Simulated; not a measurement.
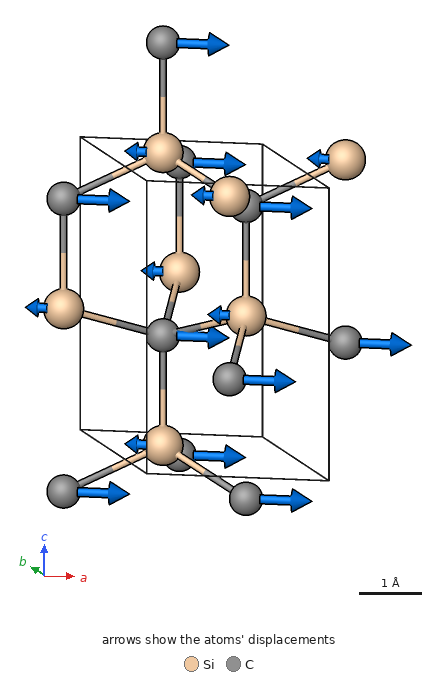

Normal modes of solid SiC relaxed at 18 GPa, at the zone centre. The optical levels lie at 249 (×2), 628, 824, 830 (×2), 856 (×2), 897 cm⁻¹. One mode is drawn. Displacements are drawn as blue arrows; their common scale and sign are arbitrary. Style: ball-and-stick. Shown: the cell of the calculation, slightly off an axis.

Method: DFT PBEsol, scalar-relativistic, plane waves, PAW. (plane-wave cutoff 420 eV; k-point mesh 12 × 12 × 6; occupations fixed; target pressure 18 GPa; no spin polarisation)

Frequencies are those without the non-analytic (LO–TO) term.

Which of these frequencies is the drawn mode's?

Answer. The level at 856 cm⁻¹. This is the E₁ mode (doubly degenerate; one member of the set is drawn), optical level 5 of 6, counted from below, infrared- and Raman-active by symmetry. The C sublattice moves against the Si sublattice, along a; it stretches short C–Si bonds (1.84 Å); the kinetic energy is shared as C 70 %, Si 30 %. Its infrared intensity is 82 (D/Å)²/amu for the set.

The PBEsol phonon run behind this took 68 s of wall time on one thread of Intel Xeon 6975P-C (Granite Rapids), with a peak memory of 0.8 GiB. Launch command: `dft run input.yaml --threads 1 --pin off --max-ram 3072MiB --backend cpu --events-out ev --progress --plain --runs-dir out`. The host was shared, and the program was a development build.
